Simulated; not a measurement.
**Single-point calculation, with input and output: Ti16SO31 (part 3 of 3)**

The same run, continued: Ti16SO31 (defect cell, 48 atoms in the cell); DFT PBE, scalar-relativistic, plane waves, PAW, spin-polarised; cutoff 420 eV, 2×2×1 k-mesh, Gaussian smearing of 0.05 eV, collinear spins. The structure derives from a Materials Project entry.

Output, continued:
```
  k-point 2 ↑: bands = ["-49.8038", "-49.7404", "-49.7236", "-49.7061", "-49.6847", "-49.6754", "-49.6644", "-49.6514", "-49.6499", "-49.6247", "-49.5962", "-49.5869", "-49.5769", "-49.4987", "-49.4632", "-49.3793", "-26.1787", "-26.1614", "-26.1278", "-26.1124", "-26.0979", "-26.0901", "-26.0842", "-26.0702", "-26.0532", "-26.0437", "-26.0350", "-26.0248", "-26.0164", "-26.0128", "-26.0100", "-25.9963", "-25.9919", "-25.9896", "-25.9820", "-25.9714", "-25.9704", "-25.9581", "-25.9545", "-25.9426",
      "-25.9330", "-25.9270", "-25.9162", "-25.9086", "-25.8983", "-25.8917", "-25.8819", "-25.8787", "-25.8731", "-25.8634", "-25.8570", "-25.8475", "-25.8427", "-25.8256", "-25.8098", "-25.8036", "-25.7915", "-25.7792", "-25.7737", "-25.7640", "-25.7190", "-25.6798", "-25.6731", "-25.6461", "-10.7943", "-10.7165", "-10.4935", "-10.4579", "-10.2729", "-10.1333", "-10.0965", "-10.0691", "-9.9840", "-9.9188", "-9.9069", "-9.8582", "-9.8301", "-9.7845", "-9.7355", "-9.7143",
      "-9.6904", "-9.6763", "-9.6514", "-9.5911", "-9.5676", "-9.5423", "-9.5205", "-9.4863", "-9.4577", "-9.4370", "-9.4062", "-9.3898", "-9.3559", "-9.3436", "-9.3222", "-3.7633", "1.9133", "1.9536", "1.9588", "1.9662", "2.1609", "2.1759", "2.2329", "2.2758", "2.3037", "2.4082", "2.4498", "2.4643", "2.4860", "2.5210", "2.5251", "2.5447", "2.5795", "2.7101", "2.7462", "2.7812", "2.8538", "2.8791", "2.9576", "2.9617",
      "2.9944", "3.0988", "3.1493", "3.1602", "3.2228", "3.2783", "3.2987", "3.3718", "3.3982", "3.4259", "3.4641", "3.4897", "3.6020", "3.6542", "3.6907", "3.7094", "3.7531", "3.8233", "3.8621", "3.9034", "3.9709", "4.0016", "4.0435", "4.0977", "4.1820", "4.1990", "4.2297", "4.2983", "4.3971", "4.4271", "4.4682", "4.4780", "4.5191", "4.5998", "4.6551", "4.6644", "4.7162", "4.8173", "4.8407", "4.8728",
      "4.8956", "4.9079", "4.9734", "4.9865", "5.0648", "5.1287", "5.2105", "5.2329", "5.2908", "5.3400", "5.3941", "5.4153", "5.4630", "5.5515", "5.5865", "5.6835", "5.7536", "5.7613", "5.8183", "5.8592", "5.9764", "6.0105", "6.0386", "6.0586", "6.0948", "6.1368", "6.1569", "6.1939", "6.2388", "6.4192", "6.9143", "7.1902", "9.3698", "9.4303", "9.4727", "9.4952", "9.5512", "9.6021", "9.6320", "9.6697",
      "9.7031", "9.7163", "9.7371", "9.7646", "9.7943", "9.8104", "9.8624", "9.8755", "9.9052", "9.9688", "9.9789", "10.0574", "10.0993", "10.1334", "10.1476", "10.1777", "10.2514", "10.4216", "10.4277", "10.4502", "10.4799", "10.5360", "10.5990", "10.6409", "10.7358", "10.7468", "10.7701", "10.8076", "10.8396", "10.8581", "10.8861", "10.9479", "10.9777", "11.0287", "11.0545", "11.1121", "11.1278", "11.1592", "11.1890", "11.2479",
      "11.5598"]
  k-point 3 ↓: bands = ["-49.8038", "-49.7404", "-49.7236", "-49.7060", "-49.6848", "-49.6755", "-49.6643", "-49.6514", "-49.6499", "-49.6247", "-49.5962", "-49.5869", "-49.5769", "-49.4987", "-49.4632", "-49.3793", "-26.1714", "-26.1702", "-26.1271", "-26.1139", "-26.1003", "-26.0852", "-26.0827", "-26.0673", "-26.0523", "-26.0472", "-26.0281", "-26.0249", "-26.0181", "-26.0139", "-26.0093", "-26.0046", "-25.9951", "-25.9880", "-25.9831", "-25.9732", "-25.9647", "-25.9578", "-25.9552", "-25.9438",
      "-25.9321", "-25.9252", "-25.9176", "-25.9067", "-25.9001", "-25.8927", "-25.8823", "-25.8791", "-25.8692", "-25.8608", "-25.8568", "-25.8494", "-25.8416", "-25.8253", "-25.8110", "-25.8061", "-25.7949", "-25.7786", "-25.7708", "-25.7654", "-25.7185", "-25.6802", "-25.6717", "-25.6470", "-10.7025", "-10.6502", "-10.6067", "-10.5126", "-10.1779", "-10.1528", "-10.1133", "-10.0605", "-10.0169", "-9.9713", "-9.9126", "-9.9085", "-9.8466", "-9.7674", "-9.7481", "-9.7262",
      "-9.7021", "-9.6691", "-9.6515", "-9.5780", "-9.5398", "-9.5348", "-9.5179", "-9.4777", "-9.4648", "-9.4419", "-9.4099", "-9.3760", "-9.3373", "-9.3225", "-9.3065", "-3.7624", "1.9068", "1.9396", "1.9465", "1.9747", "2.2128", "2.2524", "2.2620", "2.2889", "2.3122", "2.3658", "2.3939", "2.4093", "2.4862", "2.4897", "2.5541", "2.5926", "2.6153", "2.6197", "2.7129", "2.8148", "2.8525", "2.8818", "2.9633", "2.9823",
      "3.0121", "3.0803", "3.1381", "3.2012", "3.2331", "3.2903", "3.3274", "3.3354", "3.3797", "3.4232", "3.4433", "3.4758", "3.4800", "3.5646", "3.6385", "3.7502", "3.8687", "3.8993", "3.9112", "3.9657", "4.0072", "4.0513", "4.0952", "4.1141", "4.1267", "4.1468", "4.1906", "4.3097", "4.3204", "4.3292", "4.4352", "4.4645", "4.4971", "4.5311", "4.6046", "4.6973", "4.7354", "4.7677", "4.8186", "4.8997",
      "4.9590", "4.9849", "5.0614", "5.1096", "5.1380", "5.1569", "5.1912", "5.2433", "5.2807", "5.3094", "5.3608", "5.4014", "5.4912", "5.5590", "5.6574", "5.6919", "5.7627", "5.8214", "5.8429", "5.8617", "5.9163", "5.9556", "6.0053", "6.0259", "6.0442", "6.0779", "6.1217", "6.1683", "6.1999", "6.4428", "6.8665", "7.2056", "9.3885", "9.4247", "9.4530", "9.5074", "9.5538", "9.6083", "9.6287", "9.6440",
      "9.6615", "9.7082", "9.7359", "9.7610", "9.7976", "9.8227", "9.8464", "9.8890", "9.9191", "9.9467", "9.9647", "9.9986", "10.0560", "10.1375", "10.1713", "10.2034", "10.2513", "10.4298", "10.4759", "10.5010", "10.5624", "10.5891", "10.6217", "10.6329", "10.6918", "10.7300", "10.7585", "10.8144", "10.8658", "10.8801", "10.9138", "10.9326", "10.9532", "10.9762", "11.0428", "11.0518", "11.0783", "11.1077", "11.1712", "11.2237",
      "11.6157"]
--- Löwdin populations: 48 sites ---
  site symbol       q [e]    m [muB]
     0     Ti     10.6641     0.0000
     1     Ti     10.6526     0.0000
     2     Ti     10.6542     0.0000
     3     Ti     10.6650     0.0000
     4     Ti     10.7097     0.0000
     5     Ti     10.6440    -0.0000
     6     Ti     10.6425     0.0000
     7     Ti     10.6493     0.0000
     8     Ti     10.8097     0.0000
     9     Ti     10.6532     0.0000
    10     Ti     10.6771     0.0000
    11     Ti     10.6764     0.0000
    12     Ti     10.8018     0.0000
    13     Ti     10.6596     0.0000
    14     Ti     10.6332     0.0000
    15     Ti     10.6630     0.0000
    16      S      6.2985    -0.0000
    17      O      6.6349    -0.0000
    18      O      6.6463    -0.0000
    19      O      6.6201    -0.0000
    20      O      6.6559    -0.0000
    21      O      6.6466    -0.0000
    22      O      6.6501    -0.0000
    23      O      6.6582    -0.0000
    24      O      6.5233    -0.0000
    25      O      6.5389    -0.0000
    26      O      6.5479    -0.0000
    27      O      6.5453    -0.0000
    28      O      6.6362    -0.0000
    29      O      6.6383     0.0000
    30      O      6.6506    -0.0000
    31      O      6.6533    -0.0000
    32      O      6.6955    -0.0000
    33      O      6.6907    -0.0000
    34      O      6.6941    -0.0000
    35      O      6.6991    -0.0000
    36      O      6.5437    -0.0000
    37      O      6.5413    -0.0000
    38      O      6.5346    -0.0000
    39      O      6.5217    -0.0000
    40      O      6.7053    -0.0000
    41      O      6.7044     0.0000
    42      O      6.7158    -0.0000
    43      O      6.7081    -0.0000
    44      O      6.6440    -0.0000
    45      O      6.6360    -0.0000
    46      O      6.6396    -0.0000
    47      O      6.6379    -0.0000
  spilling = 0.003356 (of n_electrons = 384.000000)
--- Bader charges: 48 sites ---
  site symbol  charge [e]  shift [e]    m [muB]
     0     Ti      2.2446     0.0057     0.0000
     1     Ti      2.2524     0.0056     0.0000
     2     Ti      2.2505     0.0056     0.0000
     3     Ti      2.2517     0.0056     0.0000
     4     Ti      2.2002     0.0042     0.0000
     5     Ti      2.2666     0.0047     0.0000
     6     Ti      2.2597     0.0043     0.0000
     7     Ti      2.2654     0.0047     0.0000
     8     Ti      2.1367     0.0056     0.0000
     9     Ti      2.2481     0.0056     0.0000
    10     Ti      2.2375     0.0064     0.0000
    11     Ti      2.2360     0.0062     0.0000
    12     Ti      2.1448     0.0040     0.0000
    13     Ti      2.2589     0.0051     0.0000
    14     Ti      2.2673     0.0045     0.0000
    15     Ti      2.2517     0.0055     0.0000
    16      S     -0.8615     0.0003     0.0000
    17      O     -1.1426     0.0028     0.0000
    18      O     -1.1407     0.0022     0.0000
    19      O     -1.1348     0.0031     0.0000
    20      O     -1.1409     0.0019     0.0000
    21      O     -1.1334     0.0019     0.0000
    22      O     -1.1335     0.0019     0.0000
    23      O     -1.1437     0.0019     0.0000
    24      O     -1.0208     0.0052     0.0000
    25      O     -1.0252     0.0047     0.0000
    26      O     -1.0311     0.0049     0.0000
    27      O     -1.0310     0.0046     0.0000
    28      O     -1.1336     0.0025     0.0000
    29      O     -1.1309     0.0026     0.0000
    30      O     -1.1472     0.0022     0.0000
    31      O     -1.1442     0.0023     0.0000
    32      O     -1.2044     0.0013     0.0000
    33      O     -1.1971     0.0014     0.0000
    34      O     -1.1973     0.0016     0.0000
    35      O     -1.2143     0.0013     0.0000
    36      O     -1.0321     0.0046     0.0000
    37      O     -1.0297     0.0047     0.0000
    38      O     -1.0217     0.0047     0.0000
    39      O     -1.0204     0.0051     0.0000
    40      O     -1.2008     0.0014     0.0000
    41      O     -1.2001     0.0014     0.0000
    42      O     -1.2149     0.0010     0.0000
    43      O     -1.2038     0.0012     0.0000
    44      O     -1.1395     0.0021     0.0000
    45      O     -1.1303     0.0024     0.0000
    46      O     -1.1324     0.0021     0.0000
    47      O     -1.1380     0.0021     0.0000
  estimated error of the sums over rays = 6.7e-4 e
```

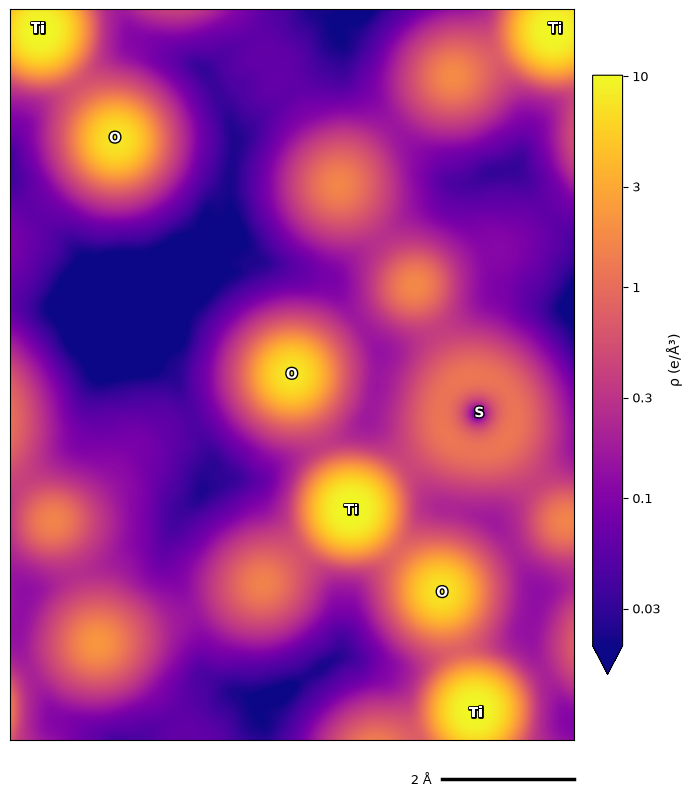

*Valence electron density on the (100) plane of the calculation cell.*

The section cuts through Ti, S and O sites. Ti–O (1.86 Å): ρ at the midpoint is about 0.9 e/Å³. Ti–O (1.90 Å): the density is about 0.79 e/Å³ at the midpoint. Away from the nuclei the density in this plane falls to 0.003 e/Å³ at its lowest. The fields are those of the smooth PAW valence density.

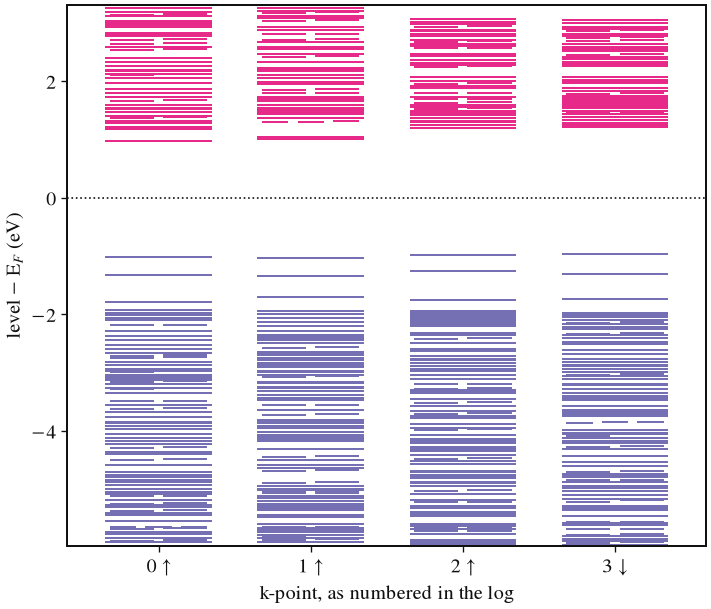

*Kohn–Sham levels near the Fermi level (dotted) at the few k-points that the log prints; levels within 0.02 eV of each other stand side by side.*

Among these points the highest filled and lowest empty levels are 1.94 eV apart, which is the gap on the mesh.

Time and hardware: the run behind this (48 atoms in its input) needed 3.2 min on 4 threads of Arm Neoverse V1, with a peak memory of 3 GiB. Launch command: `dft run input.yaml --threads 4 --pin off --max-ram 10240MiB --backend cpu --events-out ev --progress --plain --runs-dir out`. The host was shared with other jobs. The program was a development build.
